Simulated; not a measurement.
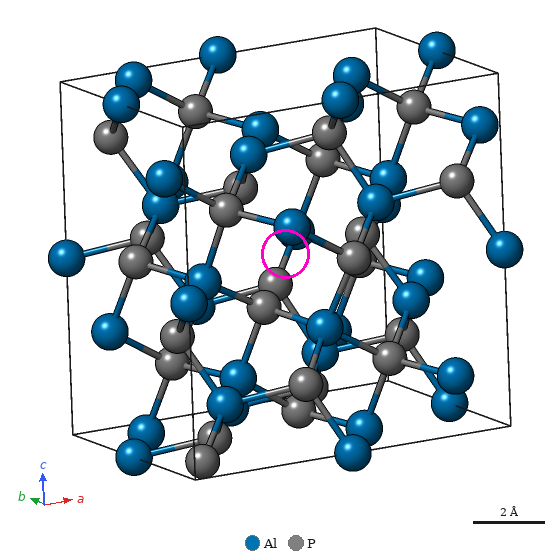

We look at a ball-and-stick model of the crystal slightly off an axis. One supercell is framed, with atoms on its boundary repeated. The host is AlP, in a cell of 48 sites, and the cell carries a charge of -2. A ring marks the defect's site.

> How does this supercell depart from the perfect host?

An aluminium vacancy. Around the empty site lie four P at about 2.3 Å.

The numbers come from DFT PBE, scalar-relativistic, plane waves, PAW, using plane waves to 420 eV, a 2×2×2 mesh of k-points, Gaussian smearing of 0.01 eV, collinear spins.

> Is the defect spin-polarised?

Yes, 1.0 μB in the cell.

The atoms were relaxed in the host's cell with DFT PBE, scalar-relativistic, plane waves, PAW.

The PBE relaxation behind this (47 atoms in its input) took 3.1 min on 4 threads of Arm Neoverse V1, with a peak memory of 2.8 GiB. The machine was shared with other jobs. The program was a development build.
